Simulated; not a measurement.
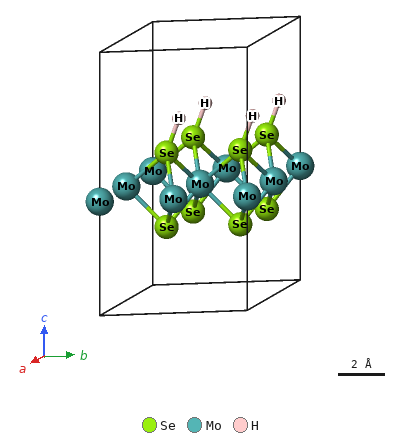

*The input geometry (ball-and-stick view of the 2 × 2 repeat of the cell, with the vacuum cut short, seen slightly off an axis). An atom can appear more than once, as a periodic image.*

# Geometry relaxation of MoHSe$_{2}$ (part 1 of 3)

The run: geometry relaxation of MoHSe$_{2}$ (slab, 4 atoms in the cell). Method and program: DFT PBE+D3(BJ), scalar-relativistic, plane waves, PAW, PAW set soft_1, spin-polarised.

The structure derives from an entry of the Crystallography Open Database. The input holds or restrains some coordinates. Forces given for the steps count only the free coordinates.

The program's output
```
Engine: dft, x86_64-unknown-linux-gnu
Pseudopotentials: kind: paw
Pseudopotential: Se, paw, valence charge 16, recommended cutoff 420 eV (normal), [file]
Pseudopotential: Mo, paw, valence charge 14, recommended cutoff 420 eV (normal), [file]
Pseudopotential: H, paw, valence charge 1, recommended cutoff 420 eV (normal), [file]
Functional definition: PBE
  parameter kappa = 0.804
  parameter beta = 0.06672455060314922
  exchange = pbe_x(kappa = kappa, mu = beta*pi^2/3)
  correlation = pbe_c(beta = beta)
Crystal: 4 atoms, lattice volume = 175.847 Å³
Basis set: ecut = 420 eV, 3507 PW (Γ), exchange–correlation on 48×48×256 points (8 copies of the dense FFT grid, shifted against one another)
Bands: 29, of which v1, the nominal top of the filled ones, is band 24 counted from 1 (23 counted from 0)
Symmetry: 1 space group operations
k-points: 41 of 81 (time reversal used)
Non-local potential: Se, projectors of the file, l = 0: 2, l = 1: 2, l = 2: 3, l = 3: 1
Non-local potential: Mo, projectors of the file, l = 0: 3, l = 1: 2, l = 2: 2, l = 3: 1
Non-local potential: H, projectors of the file, l = 0: 2, l = 1: 1
PAW form: soft (Blöchl's): semilocal exchange-correlation on the pseudo side does not see the compensation charge
PAW one-centre angular grid: Se, 590 points (default); XC on 64 Gauss nodes
PAW one-centre angular grid: Mo, 590 points (default); XC on 64 Gauss nodes
PAW one-centre angular grid: H, 110 points (default); XC on 64 Gauss nodes
Initial density: superposition of atomic densities (neutral atoms: chi_scale 0, normalization atom)
Starting moments: Σ|m| = 1 μB on 1 of 4 sites
Initial wavefunctions: pseudopotential atomic-orbital guess
Functional: x = pbe(κ = 0.804, μ = 0.2195149727645171), c = pbe(β = 0.06672455060314922)
SCF iter   1: F=—  HF=-15911.698966 eV  |F-HF|=—  |Δ(HF+E_count)|=         —  Δρ=2.33e-2 (↑1.80e-2 ↓2.33e-2)  dr2=3.65e0  dr2_m=1.12e-1  M=0.718 μB ∫|m|=0.777 μB  β_m=0.30  ethr=3.10e-3  p=0.000 e·Å  D=1.59e-5 V/Å  ΔV_dip=-0.00 eV  dr2_dipole=9.59e-2  V_vac-E_F(+/−)=4.58/4.58 eV  ⟨swp⟩=9.0  Hψ=11549  notcnv=0
efield: sawtooth ramp at fractional position 0.8214 (placed from the atoms, in the widest stretch of the axis that holds none; the zero of the levels goes with the place), width 0.0400; the density the first Hamiltonian is built on has a dipole p = 0.000 e·Å; the dipole correction subtracts the counter field D = 1.59e-5 V/Å, which shifts the + side's vacuum level by -0.00 eV against the − side's; the planar-averaged density in the ramp window peaks in size at 2.3e-5 e/Å³
preconditioner: auto → LDOS  [metal: Δε(μ)=0.000 eV  Ē_g=9.153 eV  σ=0.050 eV  W_gap=0.00  n_scr=12 (ndim 8)  ℏωp=12.2 eV  f_vac=0.602  D(μ)=1.59/eV (n_scr^D=6)]
spin=Collinear: LDOS preconditioning applied to the charge; magnetization (m = ρ↑ − ρ↓) channel mixes plain (no charge-response kernel on spin).
SCF iter   2: F=—  HF=-15911.271158 eV  |F-HF|=—  |Δ(HF+E_count)|=   4.28e-1  Δρ=1.57e-2 (↑1.05e-2 ↓1.57e-2)  dr2=1.08e0  dr2_m=8.29e-2  M=0.652 μB ∫|m|=0.706 μB  β_m=0.30  ethr=3.10e-3  p=0.005 e·Å  D=5.24e-3 V/Å  ΔV_dip=-0.10 eV  dr2_dipole=1.59e-2  V_vac-E_F(+/−)=4.44/4.54 eV  ⟨swp⟩=2.4  Hψ=3920  notcnv=0  defer=91  κ⁻¹=1.0e0(r=1)
SCF iter   3: F=—  HF=-15911.168275 eV  |F-HF|=—  |Δ(HF+E_count)|=   1.03e-1  Δρ=9.38e-3 (↑5.56e-3 ↓9.38e-3)  dr2=1.05e-1  dr2_m=6.11e-2  M=0.630 μB ∫|m|=0.678 μB  β_m=0.30  ethr=2.29e-3  p=0.014 e·Å  D=1.47e-2 V/Å  ΔV_dip=-0.28 eV  dr2_dipole=1.88e-3  V_vac-E_F(+/−)=4.20/4.47 eV  ⟨swp⟩=2.0  Hψ=3222  notcnv=0  defer=91  κ⁻¹=7.6e-3(r=2)
SCF iter   4: F=—  HF=-15911.231647 eV  |F-HF|=—  |Δ(HF+E_count)|=   6.34e-2  Δρ=6.66e-3 (↑3.76e-3 ↓6.66e-3)  dr2=3.81e-2  dr2_m=4.06e-2  M=0.626 μB ∫|m|=0.667 μB  β_m=0.30  ethr=2.23e-4  p=0.021 e·Å  D=2.12e-2 V/Å  ΔV_dip=-0.40 eV  dr2_dipole=6.45e-7  V_vac-E_F(+/−)=3.99/4.39 eV  ⟨swp⟩=2.7  Hψ=3917  notcnv=0  defer=90  κ⁻¹=2.9e-3(r=3)
SCF iter   5: F=—  HF=-15911.267324 eV  |F-HF|=—  |Δ(HF+E_count)|=   3.57e-2  Δρ=5.21e-3 (↑3.08e-3 ↓5.21e-3)  dr2=1.82e-2  dr2_m=2.63e-2  M=0.610 μB ∫|m|=0.648 μB  β_m=0.30  ethr=8.11e-5  p=0.023 e·Å  D=2.38e-2 V/Å  ΔV_dip=-0.45 eV  dr2_dipole=3.25e-4  V_vac-E_F(+/−)=3.94/4.39 eV  ⟨swp⟩=2.0  Hψ=3313  notcnv=0  defer=90  κ⁻¹=1.9e-4(r=4)
SCF iter   6: F=—  HF=-15911.290872 eV  |F-HF|=—  |Δ(HF+E_count)|=   2.35e-2  Δρ=4.21e-3 (↑2.47e-3 ↓4.21e-3)  dr2=1.35e-2  dr2_m=1.70e-2  M=0.585 μB ∫|m|=0.621 μB  β_m=0.30  ethr=3.88e-5  p=0.025 e·Å  D=2.54e-2 V/Å  ΔV_dip=-0.48 eV  dr2_dipole=3.96e-4  V_vac-E_F(+/−)=3.93/4.41 eV  ⟨swp⟩=2.1  Hψ=3283  notcnv=0  defer=88  κ⁻¹=3.4e-5(r=5)
SCF iter   7: F=—  HF=-15911.305343 eV  |F-HF|=—  |Δ(HF+E_count)|=   1.45e-2  Δρ=2.77e-3 (↑2.76e-3 ↓2.77e-3)  dr2=2.57e-3  dr2_m=1.20e-2  M=0.553 μB ∫|m|=0.588 μB  β_m=0.30  ethr=2.87e-5  p=0.027 e·Å  D=2.78e-2 V/Å  ΔV_dip=-0.52 eV  dr2_dipole=4.01e-4  V_vac-E_F(+/−)=3.89/4.41 eV  ⟨swp⟩=2.0  Hψ=3405  notcnv=0  defer=88  κ⁻¹=3.9e-6(r=6)
SCF iter   8: F=—  HF=-15911.314472 eV  |F-HF|=—  |Δ(HF+E_count)|=   9.13e-3  Δρ=2.35e-3 (↑2.17e-3 ↓2.35e-3)  dr2=8.13e-4  dr2_m=8.17e-3  M=0.521 μB ∫|m|=0.555 μB  β_m=1.20  ethr=5.47e-6  p=0.027 e·Å  D=2.73e-2 V/Å  ΔV_dip=-0.52 eV  dr2_dipole=8.09e-6  V_vac-E_F(+/−)=3.89/4.41 eV  ⟨swp⟩=2.0  Hψ=3335  notcnv=0  defer=88
Mixer restart at iter 8: flushing history
spin-set hold released at iteration 8 (site moments contracting): the magnetisation degrees of freedom join the quasi-Newton model from the next iteration; the mixer history was flushed
SCF iter   9: F=—  HF=-15911.332737 eV  |F-HF|=—  |Δ(HF+E_count)|=   1.83e-2  Δρ=1.17e-3 (↑1.15e-3 ↓1.17e-3)  dr2=8.70e-4  dr2_m=2.09e-3  M=0.399 μB ∫|m|=0.433 μB  β_m=0.38  ethr=1.73e-6  p=0.027 e·Å  D=2.74e-2 V/Å  ΔV_dip=-0.52 eV  dr2_dipole=3.81e-5  V_vac-E_F(+/−)=3.89/4.41 eV  ⟨swp⟩=3.0  Hψ=4276  notcnv=0  defer=88
density mixer auto → msr1: a metal under ldos (density of states about μ 0.87 of a free-electron gas's, 12 screened modes)
SCF iter  10: F=—  HF=-15911.336559 eV  |F-HF|=—  |Δ(HF+E_count)|=   3.82e-3  Δρ=1.05e-3 (↑1.05e-3 ↓1.03e-3)  dr2=6.76e-4  dr2_m=1.69e-3  M=0.353 μB ∫|m|=0.385 μB  β_m=0.69  ethr=1.73e-6  p=0.027 e·Å  D=2.76e-2 V/Å  ΔV_dip=-0.52 eV  dr2_dipole=7.59e-5  V_vac-E_F(+/−)=3.89/4.41 eV  ⟨swp⟩=2.0  Hψ=3380  notcnv=0  defer=87
SCF iter  11: F=—  HF=-15911.343654 eV  |F-HF|=—  |Δ(HF+E_count)|=   7.09e-3  Δρ=5.78e-4 (↑5.78e-4 ↓4.88e-4)  dr2=4.09e-4  dr2_m=4.32e-4  M=0.222 μB ∫|m|=0.244 μB  β_m=0.85  ethr=1.44e-6  p=0.027 e·Å  D=2.79e-2 V/Å  ΔV_dip=-0.53 eV  dr2_dipole=2.03e-5  V_vac-E_F(+/−)=3.88/4.40 eV  ⟨swp⟩=3.0  Hψ=5038  notcnv=0  defer=87
SCF iter  12: F=—  HF=-15911.345222 eV  |F-HF|=—  |Δ(HF+E_count)|=   1.57e-3  Δρ=2.80e-4 (↑2.10e-4 ↓2.80e-4)  dr2=4.24e-4  dr2_m=7.63e-5  M=0.117 μB ∫|m|=0.127 μB  β_m=0.79  ethr=8.71e-7  p=0.027 e·Å  D=2.75e-2 V/Å  ΔV_dip=-0.52 eV  dr2_dipole=1.11e-4  V_vac-E_F(+/−)=3.88/4.40 eV  ⟨swp⟩=3.0  Hψ=5131  notcnv=0  defer=87
SCF iter  13: F=—  HF=-15911.345257 eV  |F-HF|=—  |Δ(HF+E_count)|=   3.55e-5  Δρ=1.33e-4 (↑1.32e-4 ↓1.33e-4)  dr2=5.97e-5  dr2_m=2.61e-5  M=0.117 μB ∫|m|=0.126 μB  β_m=0.90  ethr=8.71e-7  p=0.026 e·Å  D=2.70e-2 V/Å  ΔV_dip=-0.51 eV  dr2_dipole=2.35e-5  V_vac-E_F(+/−)=3.89/4.40 eV  ⟨swp⟩=2.0  Hψ=2670  notcnv=0  defer=87
SCF iter  14: F=—  HF=-15911.345342 eV  |F-HF|=—  |Δ(HF+E_count)|=   8.52e-5  Δρ=5.97e-5 (↑5.97e-5 ↓5.80e-5)  dr2=6.86e-6  dr2_m=4.67e-6  M=0.096 μB ∫|m|=0.103 μB  β_m=0.87  ethr=3.32e-8  p=0.026 e·Å  D=2.63e-2 V/Å  ΔV_dip=-0.50 eV  dr2_dipole=1.22e-6  V_vac-E_F(+/−)=3.90/4.39 eV  ⟨swp⟩=18.7  Hψ=22964  notcnv=0
SCF iter  15: F=—  HF=-15911.345367 eV  |F-HF|=—  |Δ(HF+E_count)|=   2.51e-5  Δρ=3.93e-5 (↑3.81e-5 ↓3.93e-5)  dr2=6.16e-7  dr2_m=2.29e-6  M=0.081 μB ∫|m|=0.086 μB  β_m=0.93  ethr=1.46e-8  p=0.025 e·Å  D=2.61e-2 V/Å  ΔV_dip=-0.49 eV  dr2_dipole=1.43e-11  V_vac-E_F(+/−)=3.90/4.39 eV  ⟨swp⟩=15.3  Hψ=24081  notcnv=0
SCF iter  16: F=—  HF=-15911.345378 eV  |F-HF|=—  |Δ(HF+E_count)|=   1.06e-5  Δρ=2.84e-5 (↑2.79e-5 ↓2.84e-5)  dr2=3.06e-7  dr2_m=1.25e-6  M=0.073 μB ∫|m|=0.077 μB  β_m=0.97  ethr=1.31e-9  p=0.025 e·Å  D=2.60e-2 V/Å  ΔV_dip=-0.49 eV  dr2_dipole=4.88e-8  V_vac-E_F(+/−)=3.90/4.39 eV  ⟨swp⟩=13.3  Hψ=22858  notcnv=0
SCF iter  17: F=—  HF=-15911.345390 eV  |F-HF|=—  |Δ(HF+E_count)|=   1.16e-5  Δρ=1.98e-5 (↑1.56e-5 ↓1.98e-5)  dr2=4.23e-7  dr2_m=4.60e-7  M=0.060 μB ∫|m|=0.063 μB  β_m=0.98  ethr=6.51e-10  p=0.025 e·Å  D=2.60e-2 V/Å  ΔV_dip=-0.49 eV  dr2_dipole=2.47e-8  V_vac-E_F(+/−)=3.90/4.39 eV  ⟨swp⟩=14.0  Hψ=23011  notcnv=0
SCF iter  18: F=—  HF=-15911.345398 eV  |F-HF|=—  |Δ(HF+E_count)|=   8.25e-6  Δρ=1.07e-5 (↑1.07e-5 ↓9.37e-6)  dr2=5.08e-7  dr2_m=1.31e-7  M=0.044 μB ∫|m|=0.047 μB  β_m=0.88  ethr=6.51e-10  p=0.025 e·Å  D=2.59e-2 V/Å  ΔV_dip=-0.49 eV  dr2_dipole=2.14e-7  V_vac-E_F(+/−)=3.90/4.39 eV  ⟨swp⟩=14.5  Hψ=23254  notcnv=0
SCF iter  19: F=—  HF=-15911.345400 eV  |F-HF|=—  |Δ(HF+E_count)|=   2.19e-6  Δρ=8.00e-6 (↑8.00e-6 ↓6.95e-6)  dr2=1.42e-7  dr2_m=7.78e-8  M=0.037 μB ∫|m|=0.039 μB  β_m=0.58  ethr=6.51e-10  p=0.025 e·Å  D=2.60e-2 V/Å  ΔV_dip=-0.49 eV  dr2_dipole=2.87e-8  V_vac-E_F(+/−)=3.90/4.39 eV  ⟨swp⟩=13.2  Hψ=22062  notcnv=0
SCF iter  20: F=—  HF=-15911.345402 eV  |F-HF|=—  |Δ(HF+E_count)|=   2.39e-6  Δρ=6.19e-6 (↑6.19e-6 ↓4.19e-6)  dr2=1.42e-7  dr2_m=2.78e-8  M=0.026 μB ∫|m|=0.028 μB  β_m=0.86  ethr=3.02e-10  p=0.025 e·Å  D=2.60e-2 V/Å  ΔV_dip=-0.49 eV  dr2_dipole=3.41e-8  V_vac-E_F(+/−)=3.90/4.39 eV  ⟨swp⟩=13.4  Hψ=22807  notcnv=0
SCF iter  21: F=-15911.345404 eV  HF=-15911.345404 eV  |F-HF|=6.36e-8  |Δ(HF+E_count)|=   1.60e-6  Δρ=4.63e-6 (↑4.63e-6 ↓2.91e-6)  dr2=1.41e-7  dr2_m=5.68e-9  M=0.013 μB ∫|m|=0.014 μB  ethr=3.02e-10  p=0.025 e·Å  D=2.60e-2 V/Å  ΔV_dip=-0.49 eV  dr2_dipole=2.13e-8  V_vac-E_F(+/−)=3.90/4.39 eV  ⟨swp⟩=14.0  Hψ=23033  notcnv=0
SCF 1 converged in 21 iterations: F = -15911.345404 eV  dr2 = 1.41e-7
  greatest PAW one-centre occupation: 1.000 electrons in one spin orbital (limit 2), on the Se atom at site 2 (counted from 0), in its partial waves of l = 2
relax step   1: F+E_penalty+E_count = -15911.34540398 eV  Δ(F+E_penalty+E_count) = +0.000e0 eV  max|allowed force component| = 8.434e-1 eV/Å  Δτ_max = 0.0000 Å  (21 SCF iters, dr2 threshold 1.56e-5 eV, accepted)
Initial density: handed on by an earlier stage of this run
Starting moments: Σ|m| = 1 μB on 1 of 4 sites; this step starts from the density that it was given
Initial wavefunctions: those handed on with the density
iter 1 solved again at ethr=3.38e-5 eV; its pass at ethr=3.10e-3 eV (dr2=1.59e-2 eV) is discarded
```

The PBE+D3(BJ) relaxation behind this (4 atoms in its input) needed 62 s of wall time on 2 threads of AMD EPYC 9R45 (Zen 5), with a peak memory of 0.69 GiB. Launch command: `dft run input.yaml --threads 2 --pin off --max-ram 6144MiB --backend cpu --events-out ev --progress --plain --runs-dir out`. The host was shared, so the time is rough. The program was a development build.
